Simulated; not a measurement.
BP: single-point calculation

The run: single-point calculation of BP (P6₃mc, 4 atoms in the cell). Method and program: DFT, LDA, plane waves, PAW, no spin polarisation.

The structure derives from a Materials Project entry. Some settings of this run were made unusual or wrong on purpose. Figures and captions count atoms from 1; the log counts them from 0 in places.

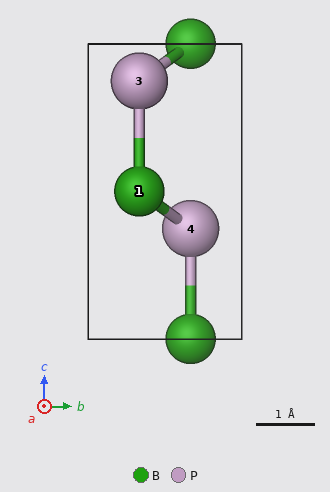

Figure 1. The input geometry (ball-and-stick view of the cell of the calculation, along the a axis; atoms are numbered from 1 in the order of the input).

## Outcome

| quantity | value |
| --- | --- |
| outcome | converged |
| space group (tolerance 0.01 Å) | P6₃mc (186) |
| electrons treated | 16 |
| free energy | −1753.0942 eV |
| Fermi energy | 10.915 eV |
| gap on the k-point mesh | 0.43 eV |
| pressure | 15.00 GPa |
| largest force (length of the vector) | under 0.001 eV/Å |
| hardware | 1 thread of Intel Xeon (Sapphire Rapids), 64 GiB of memory available, shared host |
| wall time | 3.6 s |
| peak memory | 0.39 GiB |

A setting was made wrong on purpose: mixing far too strong (`scf.mixing`). It hardly changed the energy here: the run converged to that of the sound run within 1 meV per atom.

## The input
```yaml
crystal:
  lattice:
    - [3.0800971702, 0.0, 0.0]
    - [-1.5400485851, 2.6674423955, 0.0]
    - [0.0, 0.0, 5.1170832913]
  atoms:
    - { symbol: B, position: [0.6666666667, 0.3333333333, 0.5007406378] }
    - { symbol: B, position: [0.3333333333, 0.6666666667, 0.0007406378] }
    - { symbol: P, position: [0.6666666667, 0.3333333333, 0.8742593622] }
    - { symbol: P, position: [0.3333333333, 0.6666666667, 0.3742593622] }
basis:
  ecutwfc: 420
kpoints:
  mp_grid: { grid: [12, 12, 8] }
hamiltonian:
  xc: lda
scf:
  occupations: { method: fixed }
  mixing: { algorithm: broyden, beta: 0.95, ndim: 1, preconditioner: none }
  max_iter: 75
output:
  forces: true
  eigenvalues: true
  stress: true
```

Run as:
```bash
dft run input.yaml --threads 1 --pin off --max-ram 3072MiB --backend cpu --events-out ev --progress --plain --runs-dir out
```

## What the program printed
```
Engine: dft, x86_64-unknown-linux-gnu
Pseudopotentials: kind: paw
Pseudopotential: B, paw, valence charge 3, recommended cutoff 420 eV (normal), B.paw
Pseudopotential: P, paw, valence charge 5, recommended cutoff 420 eV (normal), P.paw
Functional definition: SPW92
  exchange = slater_x
  correlation = pw_c
Crystal: 4 atoms, lattice volume = 42.042 Å³
Basis set: ecut = 420 eV, 809 PW (Γ)
Bands: 12, of which v1, the nominal top of the filled ones, is band 8 counted from 1 (7 counted from 0)
Symmetry: 12 space group operations
Space group: P63mc (ITA 186), of the structure as read, at distance tolerance 3.5e-5 Å
k-points: 95 of 1152 (time reversal used)
Non-local potential: B, projectors of the file, l = 0: 2, l = 1: 2, l = 2: 1
Non-local potential: P, projectors of the file, l = 0: 2, l = 1: 2, l = 2: 2
PAW form: soft (Blöchl's): semilocal exchange-correlation on the pseudo side does not see the compensation charge
PAW frozen core: B, regenerated for the run's functional, and the local potential with it (the file was generated under x = pbe(κ = 0.804, μ = 0.2195149727645171), c = pbe(β = 0.06672455060314922))
PAW frozen core: P, regenerated for the run's functional, and the local potential with it (the file was generated under x = pbe(κ = 0.804, μ = 0.2195149727645171), c = pbe(β = 0.06672455060314922))
PAW one-centre angular grid: B, 110 points (default); XC on 64 Gauss nodes
PAW one-centre angular grid: P, 110 points (default); XC on 64 Gauss nodes
Initial density: superposition of atomic densities (neutral atoms: chi_scale 0, normalization atom), corrected by the library's trained network
Initial wavefunctions: pseudopotential atomic-orbital guess
Functional: x = slater, c = lda
SCF iter   1: F=—  HF=-1753.095968 eV  |F-HF|=—  |Δ(HF+E_count)|=         —  Δρ=5.51e-3  dr2=8.27e-3  ethr=1.77e-3  ⟨swp⟩=4.5  Hψ=6596  notcnv=0  defer=160
SCF iter   2: F=—  HF=-1753.096025 eV  |F-HF|=—  |Δ(HF+E_count)|=   5.67e-5  Δρ=3.12e-3  dr2=5.00e-3  ethr=5.17e-5  ⟨swp⟩=2.1  Hψ=2763  notcnv=0  defer=187  κ⁻¹=1.0e0(r=1)
SCF iter   3: F=—  HF=-1753.094282 eV  |F-HF|=—  |Δ(HF+E_count)|=   1.74e-3  Δρ=6.39e-4  dr2=2.06e-4  ethr=3.12e-5  ⟨swp⟩=2.0  Hψ=2093  notcnv=0  defer=187  κ⁻¹=1.0e0(r=1)
SCF iter   4: F=—  HF=-1753.094210 eV  |F-HF|=—  |Δ(HF+E_count)|=   7.27e-5  Δρ=7.64e-5  dr2=3.01e-6  ethr=1.29e-6  ⟨swp⟩=2.0  Hψ=1809  notcnv=0  defer=183  κ⁻¹=1.0e0(r=1)
SCF iter   5: F=—  HF=-1753.094209 eV  |F-HF|=—  |Δ(HF+E_count)|=   4.01e-7  Δρ=3.68e-5  dr2=6.77e-7  ethr=1.88e-8  ⟨swp⟩=2.0  Hψ=1892  notcnv=0  defer=62  κ⁻¹=1.0e0(r=1)
SCF iter   6: F=—  HF=-1753.094209 eV  |F-HF|=—  |Δ(HF+E_count)|=   2.05e-7  Δρ=2.09e-5  dr2=2.27e-7  ethr=4.23e-9  ⟨swp⟩=2.0  Hψ=1899  notcnv=0  defer=62  κ⁻¹=1.0e0(r=1)
SCF iter   7: F=-1753.094209 eV  HF=-1753.094209 eV  |F-HF|=3.87e-8  |Δ(HF+E_count)|=   6.33e-8  Δρ=9.70e-6  dr2=4.99e-8  ethr=6.25e-10  ⟨swp⟩=6.9  Hψ=6258  notcnv=0
SCF 1 converged in 7 iterations: F = -1753.094209 eV  dr2 = 4.99e-8
  greatest PAW one-centre occupation: 0.777 electrons in one spin orbital (limit 2), on the P atom at site 3 (counted from 0), in its partial waves of l = 0
```

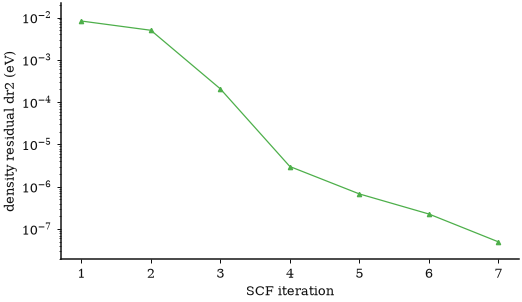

Figure 2. Convergence of the self-consistent field: density residual dr2 against the SCF iteration. The residual falls at every step.

```
SCF converged after 7 iterations
Stability not checked: this state was not tested for a lower state beside it, because the mixer in use, unlike msr1, does not test its closes by its own steps (another_mixer; see scf.mixing.algorithm and scf.lower_state_search)
Free energy (F): -1753.094209 eV
Harris-Foulkes:  -1753.094209 eV  (|F-HF|=3.87e-8)
Internal energy: -1753.094209 eV  (E = F + TS)
E sigma→0 (E₀):  -1753.094209 eV
Fermi energy:    10.914922 eV
--- Per-component energies (eV) ---
  E_band       = 58.685978
  E_kinetic    = 255.176804
  E_local      = -126.794008  (includes V_loc(G=0)·N_el)
  E_nonlocal   = 95.478311
  E_hartree    = 32.100809
  E_xc         = -192.570003
  E_vxc        = -205.896573  (∫ρ·V_xc dr)
  E_paw        = -1226.052713  (= ΣΔE_a)
  E_vpaw       = -23.479788  (= ΣTr[D̂ρ^β])
  E_aug_tail   = -0.000002  (compensation charges beyond the density's cutoff)
  E_ewald      = -590.759780
  E_core_change = 0.326372  (= ΣΔE_core)
  E_smearing   = -0.000000  (= −TS)
  E_closure    = 0.000000  (closes the sum)
  Σ components = -1753.094209   (vs F -1753.094209, Δ=0.00e0)
--- Forces (eV/Å), atoms counted from 1 ---
  atom   1  B      0.00000000     0.00000000     0.00001806
  atom   2  B     -0.00000000    -0.00000000     0.00001806
  atom   3  P     -0.00000000     0.00000000     0.00005711
  atom   4  P      0.00000000    -0.00000000     0.00005711
  max |Σ_I F_I| component: 1.50e-4 eV/Å
--- Stress (GPa, compression-positive) ---
       14.998162      -0.000000      -0.000000
        0.000000      14.998162      -0.000000
       -0.000000       0.000000      14.998658
  P = ⅓ Tr σ = 14.9983 GPa (149.983 kbar)
--- Band table (eV; the first three rows and the last of 95) ---
  k-point 0: bands = ["-5.8263", "-2.2001", "0.7234", "8.6212", "8.6212", "10.3637", "10.9149", "10.9149", "13.6851", "13.6851", "14.2034", "14.6715"]
  k-point 1: bands = ["-5.7516", "-2.5668", "1.2256", "8.6807", "8.6807", "9.7654", "10.7665", "10.7665", "13.8166", "13.8166", "14.4728", "14.6992"]
  k-point 2: bands = ["-5.5281", "-3.2856", "2.3471", "8.4337", "8.8565", "8.8565", "10.4014", "10.4014", "14.1529", "14.1529", "14.7771", "14.8559"]
  k-point 94: bands = ["-0.6145", "-0.6145", "1.6741", "1.6741", "3.6753", "3.6753", "7.7948", "7.7948", "14.2022", "14.2022", "15.5757", "15.5757"]
```
